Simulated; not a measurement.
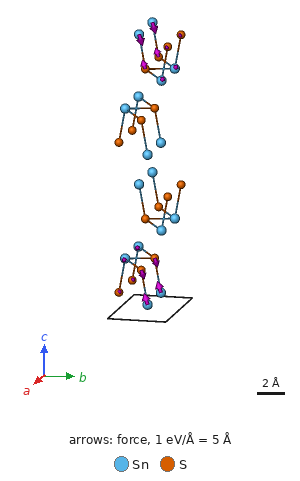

Starting geometry of a slab of composition SnS (cut from the Pnma phase) with the computed forces as purple arrows. The picture is a ball-and-stick view of the 2 × 1 repeat of the cell, outlined in the plane, without the vacuum, seen slightly off an axis.

Case: (1 0 0) slab, atoms relaxed. The slab is the (1 0 0) face of SnS.

Level of theory: DFT PBE, scalar-relativistic, plane waves, PAW.

Input
```yaml
crystal:
  lattice:
    - [4.0222571035, 0.0, 0.0]
    - [0.0, 4.4565668332, 0.0]
    - [0.0, 0.0, 35.1125800487]
  atoms:
    - { symbol: Sn, position: [0.75, 0.6305048277, 0.2135986586] }
    - { symbol: S, position: [0.25, 0.0226094812, 0.2229300581] }
    - { symbol: S, position: [0.75, 0.5226094812, 0.2880382341] }
    - { symbol: Sn, position: [0.25, 0.1305048277, 0.2973696336] }
    - { symbol: Sn, position: [0.75, 0.8694951723, 0.3766092279] }
    - { symbol: S, position: [0.25, 0.4773905188, 0.3859406273] }
    - { symbol: S, position: [0.75, 0.9773905188, 0.4510488034] }
    - { symbol: Sn, position: [0.25, 0.3694951723, 0.4603802028] }
    - { symbol: Sn, position: [0.75, 0.6305048277, 0.5396197972] }
    - { symbol: S, position: [0.25, 0.0226094812, 0.5489511966] }
    - { symbol: S, position: [0.75, 0.5226094812, 0.6140593727] }
    - { symbol: Sn, position: [0.25, 0.1305048277, 0.6233907721] }
    - { symbol: Sn, position: [0.75, 0.8694951723, 0.7026303664] }
    - { symbol: S, position: [0.25, 0.4773905188, 0.7119617659] }
    - { symbol: S, position: [0.75, 0.9773905188, 0.7770699419] }
    - { symbol: Sn, position: [0.25, 0.3694951723, 0.7864013414] }
basis:
  ecutwfc: 420
kpoints:
  mp_grid: { grid: [7, 6, 1] }
hamiltonian:
  xc: pbe
scf:
  occupations: { method: gaussian, width: 0.05 }
output:
  forces: true
  eigenvalues: true
relax:
  adjacent_minimum: "off"
  f_tol: 0.02
  max_steps: 60
efield:
  axis: 3
  dipole_correction: true
  ramp_width: 0.04
```

Command:
```bash
dft run input.yaml --threads 4 --pin off --max-ram 8192MiB --backend cpu --events-out ev --progress --plain --runs-dir out
```

Q: Is this structure relaxed? If not, where do the atoms go?

A: It isn't relaxed: the largest force vector, on Sn atoms, is 0.19 eV/Å. The final displacements follow the starting forces only in part (cosine between the two patterns 0.53). The largest moves relative to the structure's centre, 0.061 Å, are those of Sn1 and Sn16. Sn1 goes at 39° to the normal (+c side). Largest moves by element: Sn 0.061 Å, S 0.019 Å. The lattice vectors keep their values. Among the contacts that change: S14–Sn16 2.658 → 2.617 Å, S2–Sn4 2.658 → 2.631 Å, S15–Sn16 2.684 → 2.699 Å. The energy falls by 10.7 meV per cell of the calculation in 3 geometry steps. Largest force component: 0.18 eV/Å at the start, 0.016 eV/Å at the end.

Timing: the PBE relaxation behind this (16 atoms in its input) needed 2 min (wall time) on 4 threads of Intel Xeon Platinum 8259CL (Skylake/Cascade Lake), with a peak memory of 1.9 GiB. The host was shared, and the program was a development build.
